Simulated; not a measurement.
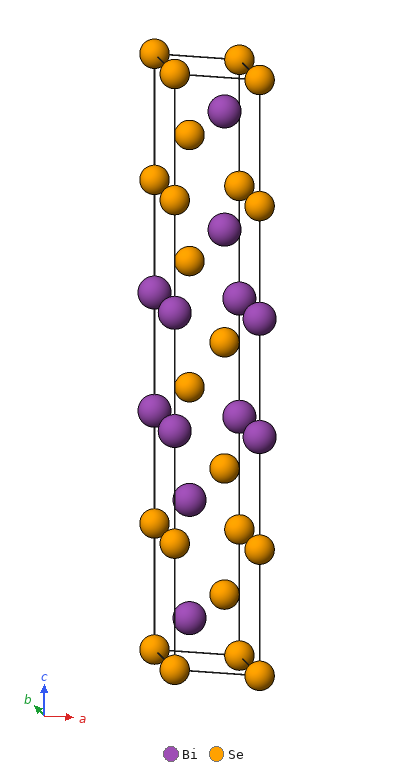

Spheres-only representation of a periodic structure, projected slightly off an axis. The lines enclose the conventional unit cell; boundary atoms appear with their images.

The box has a = 4.14 Å, b = 4.14 Å, c = 28.64 Å, α = 90.00°, β = 90.00°, γ = 120.00°.

The composition is Bi2Se3.

Q: What kind of lattice is this?

A: Rhombohedral (trigonal R) lattice; the crystal system is trigonal.

Q: Which of the 230 space groups is it?

A: R-3m (No. 166), with Bi on 6c, Se on 3a and Se on 6c.

The structure was taken from a structure as deposited in the Crystallography Open Database. Earlier steps of the study may have refined or changed the cell and positions. A calculation with the program used it as input.

Cost: the run behind this (5 atoms in its input) needed 2.4 min on 2 threads of Arm Neoverse V1, with a peak memory of 0.82 GiB. The host was shared, so the time is rough. The program was a development build.
